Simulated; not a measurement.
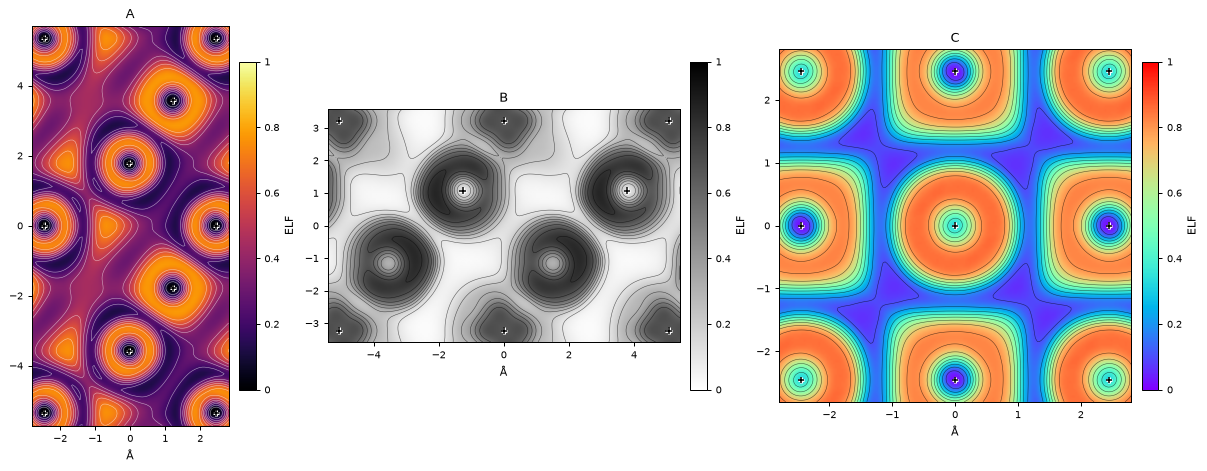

The electron localisation function of 3 systems, each on a plane through atoms (crosses mark nuclei in the plane).

All numbers below come from DFT PBEsol, scalar-relativistic, plane waves, PAW.

System 1: YN, the (001) plane of the conventional cell. Space group Fm-3m; changed on purpose from its base cell (volume × 1.03); computed pressure about −5 GPa in this cell.

```
CELL_PARAMETERS angstrom
4.90440 0.00000 0.00000
0.00000 4.90440 0.00000
0.00000 0.00000 4.90440
ATOMIC_POSITIONS crystal
Y 0.00000 0.00000 0.00000
Y 0.50000 0.50000 0.00000
Y 0.50000 0.00000 0.50000
Y 0.00000 0.50000 0.50000
N 0.50000 0.00000 0.00000
N 0.00000 0.50000 0.00000
N 0.00000 0.00000 0.50000
N 0.50000 0.50000 0.50000
```

System 2: PtSe$_{2}$, the (110) plane of the conventional cell. Space group P1; changed on purpose from its base cell (atom 2 (Se) moved by (-0.300, +0.300) A along [1 1 0] and z); not relaxed (largest force 1.7 eV/Å); computed pressure about −3 GPa in this cell.

System 3: Ta$_{2}$C, the (110) plane of the conventional cell. Space group P-3m1; changed on purpose from its base cell (all Ta atoms moved 0.3 A in one direction; relaxed back).

```yaml
crystal:
  lattice:
    - [3.09532, -0.00003, -0.00001]
    - [-1.54769, 2.68053, 0.00002]
    - [-0.00001, 0.00003, 4.92183]
  atoms:
    - { symbol: Ta, position: [0.33334, 0.66666, 0.25274] }
    - { symbol: Ta, position: [0.66667, 0.33334, 0.74726] }
    - { symbol: C, position: [0.00000, 0.00000, 0.00000] }
```

**Match each panel to its system.**

Panel A is system 3, Ta$_{2}$C: the plane holds Ta and C. Ta–C (2.18 Å): the ELF peaks at about 0.75 in the valence shell of C, 0.7 Å from its nucleus, and is about 0.25 at the midpoint. Panel B is system 2, PtSe$_{2}$: the plane holds Pt and Se. Pt–Se (2.49 Å): the ELF is about 0.45 at the midpoint. Panel C is system 1, YN: the plane holds Y and N. Y–N (2.45 Å): the ELF peaks at about 0.80 in the valence shell of N, 0.7 Å from its nucleus, and drops to about 0.15 between the two atoms; an ionic contact with no shared pair.

Wall times: PBEsol single point (2 runs, 2 to 3 atoms), 1.7 s to 2.7 min each; PBEsol cell relaxation (3 atoms), 6.8 min. They ran on one thread of Arm Neoverse V1 or Arm Neoverse V2. Launch command: `dft run input.yaml --threads 1 --pin off --max-ram 2560MiB --backend cpu --events-out ev --progress --plain --runs-dir out`. This isn't a like-for-like benchmark. The hosts were shared, and the program was a development build.
